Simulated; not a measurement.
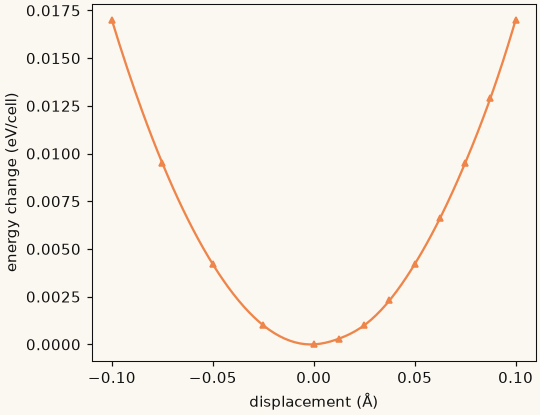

The plot gives the computed energy change against displacement for ZnAu, space group Pm-3m (No. 221).

The given structure:
```yaml
crystal:
  lattice:
    - [3.14700, 0.00000, 0.00000]
    - [0.00000, 3.14700, 0.00000]
    - [0.00000, 0.00000, 3.14700]
  atoms:
    - { symbol: Zn, position: [0.50000, 0.50000, 0.50000] }
    - { symbol: Au, position: [0.00000, 0.00000, 0.00000] }
```

How it was computed, with an electronic-structure code: all atoms of one element of a crystal moved along a line, all else fixed, by plane-wave density functional theory with PAW datasets, free energies less that of the undisturbed cell, pressure positive in compression; scalar-relativistic. Level: PBEsol, no spin polarisation.

```
       setting                                                value
   wave cutoff                                               420 eV
        k mesh                                             16×16×16
   occupations                                             Gaussian
smearing width                                              0.15 eV
       k shift                               (0, 0, 0) (mesh steps)
         start                                             as given
 moved element                                                   Au
     direction  (-0.5774, -0.5774, -0.5774) (Cartesian unit vector)
```

The points at displacement −0.075, −0.025, 0.05 and 0.1 follow from computed ones by symmetry.

From this curve and the settings, what does the calculation give for the force along the direction (sum over moved atoms) and pressure at the same points?

The force along the direction (sum over moved atoms) falls from 0.3469 eV/Å at displacement −0.1000 Å to −0.3469 eV/Å at 0.1000 Å, and changes sign near 0.000 Å. The pressure goes from −1.937 GPa at displacement −0.1000 Å to −1.937 GPa at 0.1000 Å, not monotonically, with a low of −2.451 GPa at 0.0000 Å.

| displacement (Å) | force along the direction (sum over moved atoms) (eV/Å) | pressure (GPa) |
| --- | --- | --- |
| −0.1000 | 0.3469 | −1.937 |
| −0.0750 | 0.2555 | −2.163 |
| −0.0500 | 0.1680 | −2.323 |
| −0.0250 | 0.0833 | −2.419 |
| 0.0000 | 0.0000 | −2.451 |
| 0.0125 | −0.0416 | −2.443 |
| 0.0250 | −0.0833 | −2.419 |
| 0.0375 | −0.1254 | −2.379 |
| 0.0500 | −0.1680 | −2.323 |
| 0.0625 | −0.2113 | −2.251 |
| 0.0750 | −0.2555 | −2.163 |
| 0.0875 | −0.3005 | −2.059 |
| 0.1000 | −0.3469 | −1.937 |

Limits of the calculation: reference crystal is not relaxed.

Timing: 9 of the runs behind this (PBEsol single point; inputs of 2 atoms) needed 4.8 to 31 s of wall time each (median 20 s), on one thread of Arm Neoverse V2. Launch command: `dft run input.yaml --threads 1 --pin off --max-ram 2560MiB --backend cpu --events-out ev --progress --plain --runs-dir out`. The hosts were shared, so the times are rough. The program was a development build.
